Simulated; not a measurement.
System: Al, space group P6_3/mmc (No. 194).

The given structure:
```xyz
2
Lattice="2.8501 0.0000 0.0000 -1.4250 2.4682 0.0000 0.0000 0.0000 4.6373" Properties=species:S:1:pos:R:3 pbc="T T T"
Al    1.4250    0.8227    3.4780
Al    0.0000    1.6455    1.1593
```

Input of one of the runs behind the figure:
```
crystal:
  lattice:
    - [2.8124553515, 0.0, 0.0]
    - [-1.4062276757, 2.4356577814, 0.0]
    - [0.0, 0.0, 4.86685]
  atoms:
    - { symbol: Al, position: [0.66666667, 0.33333333, 0.75] }
    - { symbol: Al, position: [0.33333333, 0.66666667, 0.25] }
basis:
  ecutwfc: 420
kpoints:
  mp_grid: { grid: [18, 18, 10] }
hamiltonian:
  xc: pbesol
scf:
  occupations: { method: gaussian, width: 0.1 }
output:
  forces: true
  stress: true
  eigenvalues: true
relax:
  adjacent_minimum: "off"
  f_tol: 0.005
  max_steps: 80
  cell: { stress_tol: 0.05 }
```

Command:
```bash
dft run input.yaml --threads 1 --pin off --max-ram 2560MiB --backend cpu --events-out ev --progress --plain --runs-dir out
```

Method: third-order Birch-Murnaghan fit to density functional energies at scaled volumes of the given relaxed cell, shape and atoms relaxed at each volume; energies count from the fitted minimum; plane waves with PAW datasets, Γ-centred k mesh. Level: PBEsol, no spin polarisation.

- wave cutoff: 420 eV
- k mesh: 18×18×10
- occupations: Gaussian
- smearing width: 0.1 eV

What does the calculation give for the energy above the minimum and pressure against volume? The volume takes the values 15.332, 15.822, 16.311, 16.800, 17.290 Å³/atom.

A third-order Birch–Murnaghan fit gives V0 = 16.31 Å³/atom, B0 = 78.3 GPa and B′ = 4.6. The energy above the minimum is 16.1 meV/atom at volume 15.332 Å³/atom and 12.9 meV/atom at 17.290 Å³/atom; the lowest computed point is at volume 16.311 Å³/atom (0.0 meV/atom). The pressure falls from 5.59 GPa at volume 15.332 Å³/atom to −4.01 GPa at 17.290 Å³/atom, and changes sign near 16.31 Å³/atom. The solid is metallic at every point.

| volume (Å³/atom) | energy above the minimum (meV/atom) | pressure (GPa) |
| --- | --- | --- |
| 15.332 | 16.1 | 5.59 |
| 15.822 | 3.8 | 2.57 |
| 16.311 | 0.0 | 0.01 |
| 16.800 | 3.4 | −2.16 |
| 17.290 | 12.9 | −4.01 |

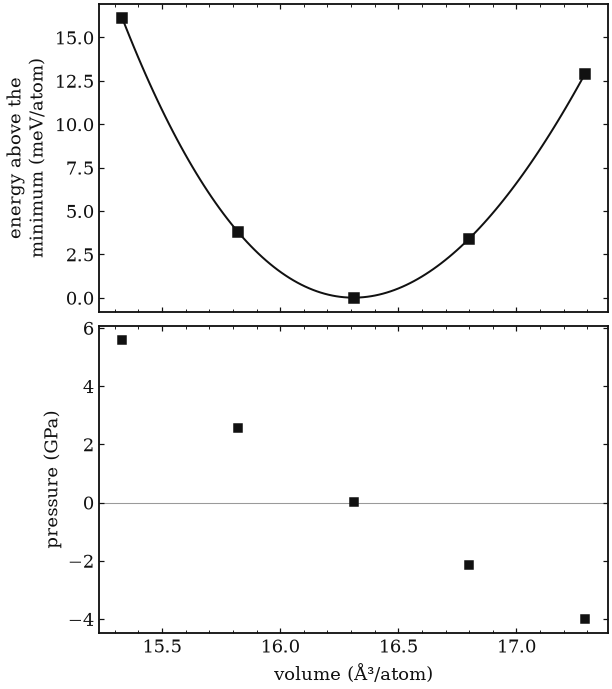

Wall-clock times with 2 atoms in the input, where recorded: PBEsol fixed-volume relaxation (4 runs), 7.7 to 8.4 s each on one thread of Arm Neoverse V1; PBEsol cell relaxation, 20 s on one thread of Intel Xeon 6975P-C (Granite Rapids). The times give a sense of scale, and aren't a controlled comparison. The hosts were shared, and the program was a development build.
